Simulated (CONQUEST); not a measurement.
Band-structure run, with input and output: RbCl

System: RbCl (Fm-3m, 4 atoms in the cell).
Method: Kohn-Sham DFT of a periodic cell, PW91, PseudoDojo NC LDA, no spin polarisation (CONQUEST 1.3).

The structure derives from an entry of the Crystallography Open Database.

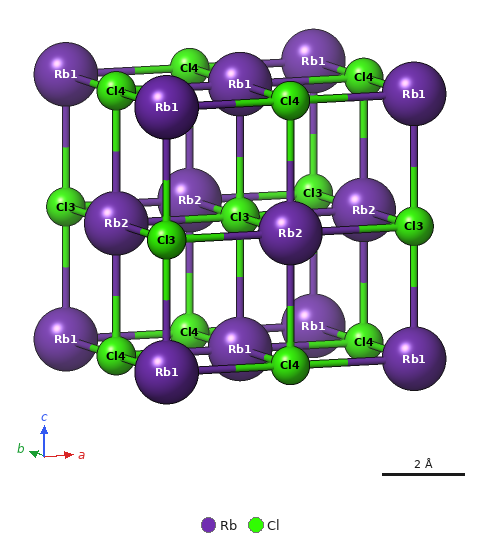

**Figure 1.** The input geometry (ball-and-stick view of the cell 2 times as large as that of the calculation, set on its symmetry axes, seen slightly off an axis; atoms are numbered from 1 in the order of the input).

The input
```
IO.Title RbCl
IO.Coordinates coords.dat
IO.FractionalAtomicCoords T
IO.Iprint 2
IO.Iprint_init 1
General.NumberOfSpecies 2
General.PseudopotentialType hamann
General.DistanceUnits A
General.FunctionalType -109134
General.DifferentFunctional T
AtomMove.TypeOfRun static
AtomMove.FullStress T
Grid.GridCutoff 100
DM.SolutionMethod diagon
Diag.MPMesh F
Diag.kT 0.00099223
minE.SCTolerance 1e-6
SC.MaxIters 100
General.NeutralAtom F
SC.KerkerPreCondition T
minE.SelfConsistent F
General.LoadRho T
Diag.KspaceLines T
Diag.NumKptLines 9
Diag.NumKpts 10
IO.writeDOS T
%block ChemicalSpeciesLabel
1 85.470 Rb
2 35.450 Cl
%endblock
%block Diag.KpointLines
0.000000 0.000000 0.000000
0.000000 0.500000 0.000000
0.000000 0.500000 0.000000
0.500000 0.500000 0.000000
0.500000 0.500000 0.000000
0.000000 0.000000 0.000000
0.000000 0.000000 0.000000
0.000000 0.000000 0.500000
0.000000 0.000000 0.500000
0.000000 0.500000 0.500000
0.000000 0.500000 0.500000
0.500000 0.500000 0.500000
0.500000 0.500000 0.500000
0.000000 0.000000 0.500000
0.000000 0.500000 0.000000
0.000000 0.500000 0.500000
0.500000 0.500000 0.000000
0.500000 0.500000 0.500000
%endblock
```

Run on 1 thread of Intel Xeon (Granite Rapids), 192 GiB of memory available, shared host.

Launched with:
```bash
Conquest (self-consistent run, then this one in the same folder)
```

The program's output
```
Simulation cell dimensions:     4.6301 A  x     4.6301 A  x     6.5480 A

      Atomic coordinates (A )
         Atom         X         Y         Z  Species
            1    0.0000    0.0000    0.0000        1
            2    4.3748    4.3748    6.1870        1
            3    0.0000    0.0000    6.1870        2
            4    4.3748    4.3748    0.0000        2
    Using
        This calculation includes non-local pseudopotentials,
         with a maximum core radius of     11.82540768

    Job title: RbCl
    Job to be run: static calculation

    Ground state search:
      Support functions represented with PAO basis
      1:1 PAO to SF mapping
      Non-spin-polarised electrons
      Solving for the K matrix using diagonalisation
      Using Fermi-Dirac smearing

    Integration grid size:     40 x   40 x   60

    Integration grid spacing:  0.116 A  x 0.116 A  x 0.109 A

    Number of species:  2
    --------------------------------------------------------
    |   #  mass (au)  Charge (e)  SF Rad (A )  NSF  Label  |
    --------------------------------------------------------
    |   1     85.470       9.000        6.482   14  Rb     |
    |   2     35.450       7.000        3.125   13  Cl     |
    --------------------------------------------------------

    LibXC version:  6. 2. 2
    Using the GGA functional Perdew & Wang 91
    Using the GGA functional Perdew & Wang 91

           radial cut-off to be used is taken to be max PAO cut-off radius for this species:   11.825408

           greatest ang. mom. for making density from PAOs:  2

           radial cut-off to be used is taken to be max PAO cut-off radius for this species:    5.590663

           greatest ang. mom. for making density from PAOs:  2
    Minimum blocs/proc is     1500. Maximum blocs/proc is     1500

         edge lengths of orthorhombic supercell:    8.749687    8.749687   12.373927 a.u.

         set_ewald: cartesian components of real-cell primitive translations vectors:

         vector no:  1:    8.749687    0.000000    0.000000
         vector no:  2:    0.000000    8.749687    0.000000
         vector no:  3:    0.000000    0.000000   12.373927

         volume of real-space cell:         947.311083

         const_zeta_0:  0.142859067326E+01 const_zeta_1:  0.285718134653E+01
         const_phi_0:  0.509516183919E+01 const_phi_1:  0.509516183919E+01
         total charge:  0.320000000000E+02 mean-square charge:  0.650000000000E+02
         mean number density:  0.422247778256E-02 mean interparticle distance:  0.383808574177E+01

         cartesian components of reciprocal-space primitive vectors:

         basis vector no:  1:    0.718104    0.000000    0.000000
         basis vector no:  2:    0.000000    0.718104    0.000000
         basis vector no:  3:    0.000000    0.000000    0.507776

         radius of sphere inscribed in real-space cell:    4.374844

         no. of atoms in cell:    4

         lower bound on inter-particle separation:    4.374844

         run_mode:  0
 Ewald gamma:  0.517020929769E-01
 Ewald real_space cutoff distance:  0.224080425778E+02
 Ewald recip-space cutoff wavevector:  0.231708540158E+01

         set_ewald: Ewald Gaussian self-energy: -0.333543493951E+02 Ewald net-charge energy: -0.328412055583E+02

         integer limits for recip-space covering set:    3    3    4

         nos of partitions in cell edges:    2    2    4

         partition cell vectors:

         partition cell vector no:    1       4.374844    0.000000    0.000000
         partition cell vector no:    2       0.000000    4.374844    0.000000
         partition cell vector no:    3       0.000000    0.000000    3.093482

         diameter of sphere circumscribed round partition cell:    6.917235

        +++ ng_cover:      3920
        +++ ncoverx, y, z:      14      14      20
        +++ nspanlx, y, z:       6       6       8
        +++ nx_origin, y, z:       1       1       1
    set_atom_dens: In set_atomic_density, electrons :      32.000000000000
 matrix_size & matrix_size_padH =           54          54

         ++++++ Ewald real-space energy:  0.663310616427E+01

         Ewald total energy: -0.592648100102E+02
          Harris-Foulkes Energy            :       -87.700398816724061 Ha
          (TS=0 as O(N) or entropic contribution is negligible)
          DFT Total Energy                 :       -87.621598804448396 Ha
          Total number of electrons        :        32.000008518911102
      | Number of electrons      =        32.000009
      |* band energy as 2Tr[K.H] =       -30.462561943492499 Ha
      |  ion-ion energy          =       -59.264810010202694 Ha
      |  Ha correction           =       -15.738401065761686 Ha
      |  XC correction           =        -4.930862745219303 Ha
      |* Harris-Foulkes energy   =       -87.700398816724061 Ha
      |* DFT total energy        =       -87.621598804448396 Ha
      |  estimated accuracy      =        -0.078800012275664 Ha
    get_E_and_F: Change in energy during last step of electronic optimisation:  0.00000E+00

    BIBLIOGRAPHY: Please consider citing the following references in the conquest.bib file

    CONQUEST:         Bowler2002pt, Miyazaki2004, Nakata2020
    Basis:            Bowler2019
    DM:               Bowler:2006xr
    Pseudopotentials: Hamann2013, Bowler2019
    XC references from LibXC:
      J. P. Perdew. In P. Ziesche and H. Eschrig, editors, Proceedings of the 75. WE-Heraeus-Seminar and 21st Annual Internati
      J. P. Perdew, J. A. Chevary, S. H. Vosko, K. A. Jackson, M. R. Pederson, D. J. Singh, and C. Fiolhais.,  Phys. Rev. B 46
      J. P. Perdew. In P. Ziesche and H. Eschrig, editors, Proceedings of the 75. WE-Heraeus-Seminar and 21st Annual Internati
      J. P. Perdew, J. A. Chevary, S. H. Vosko, K. A. Jackson, M. R. Pederson, D. J. Singh, and C. Fiolhais.,  Phys. Rev. B 46

    Warnings written to file Conquest_warnings; please check
```

File coords.dat
```
    4.6301352030     0.0000000000     0.0000000000
    0.0000000000     4.6301352030     0.0000000000
    0.0000000000     0.0000000000     6.5480000000
4
  0.0000000000   0.0000000000   0.0000000000 1 T T T
  0.5000000000   0.5000000000   0.5000000000 1 T T T
  0.0000000000   0.0000000000   0.5000000000 2 T T T
  0.5000000000   0.5000000000   0.0000000000 2 T T T
```

Summary

| quantity | value |
| --- | --- |
| outcome | converged |
| space group (tolerance 0.01 Å) | Fm-3m (225) |
| electrons treated | 32 |
| Fermi energy of the self-consistent step | −15.009 eV |
| gap on the band path | 5.11 eV |
| wall time | 19 s |
| peak memory | 0.53 GiB |

Remarks

Settings chosen away from the usual ones: General.NeutralAtom set to F; SC.KerkerPreCondition set to T. The settings depart from the standard set-up of this series, which can bear on the numbers. Further notes kept with the run: read_and_write: Functional in input file differs to pseudopotential but proceeding: -109134 -1012. Points of doubt noted for this run: output prints bohr positions as angstrom; potential of other functional.
